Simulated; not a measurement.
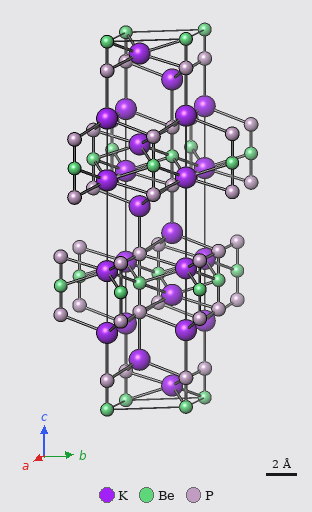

This is the input geometry for a relaxation of crystalline K4BeP2 (built on the database type). Style: ball-and-stick. Shown: the conventional cell (3 times the calculation's cell), slightly off an axis. Lengths and directions refer to the drawn axes.

Case: structure reported for this formula (R-3m, No. 166).

Level of theory: DFT PBE, scalar-relativistic, plane waves, PAW.

The input:
```yaml
crystal:
  lattice:
    - [2.7940000095, 1.6131166576, 8.37733]
    - [-2.7940000095, 1.6131166576, 8.37733]
    - [0.0, -3.2262333151, 8.37733]
  atoms:
    - { symbol: K, position: [0.37662, 0.37662, 0.37662] }
    - { symbol: K, position: [0.62338, 0.62338, 0.62338] }
    - { symbol: K, position: [0.20862, 0.20862, 0.20862] }
    - { symbol: K, position: [0.79138, 0.79138, 0.79138] }
    - { symbol: Be, position: [0.0, 0.0, 0.0] }
    - { symbol: P, position: [0.07885, 0.07885, 0.07885] }
    - { symbol: P, position: [0.92115, 0.92115, 0.92115] }
basis:
  ecutwfc: 420
kpoints:
  mp_grid: { grid: [6, 6, 6] }
hamiltonian:
  xc: pbe
scf:
  occupations: { method: gaussian, width: 0.02 }
output:
  forces: true
  stress: true
  eigenvalues: true
relax:
  adjacent_minimum: "off"
  f_tol: 0.01
  max_steps: 80
  cell: { stress_tol: 0.05 }
```

Command:
```bash
dft run input.yaml --threads 1 --pin off --max-ram 2560MiB --backend cpu --events-out ev --progress --plain --runs-dir out
```

Where does the relaxation end?

The largest moves relative to the cell, 0.015 Å, are those of K1 and K2. K1 goes along +c. Largest moves by element: K 0.015 Å, P 0.003 Å. Be stays in place. Cell: a = b 5.588 → 5.599 Å (+0.2 %), c 25.132 → 25.277 Å (+0.6 %). Volume +1.0 %. Near-neighbour distances that change, for instance: K3–P6 3.261 → 3.277 Å, Be5–P6 1.982 → 1.996 Å, K1–Be5 3.405 → 3.417 Å, K3–P7 3.426 → 3.433 Å. The space group stays R-3m (No. 166). The energy falls by 0.5 meV per atom in 2 accepted moves (3 points after the start). The largest force component goes from 0.16 to 0.0027 eV/Å. Pressure: 0.27 GPa at the start and 0.00 GPa at the end. At 1 point the geometry stayed and the basis and grid were re-selected for the new cell (energy shift of less than 0.05 meV per atom at most each time). The run took 57 s on 1 thread of Arm Neoverse V1, on a shared host, peak memory 0.53 GiB.
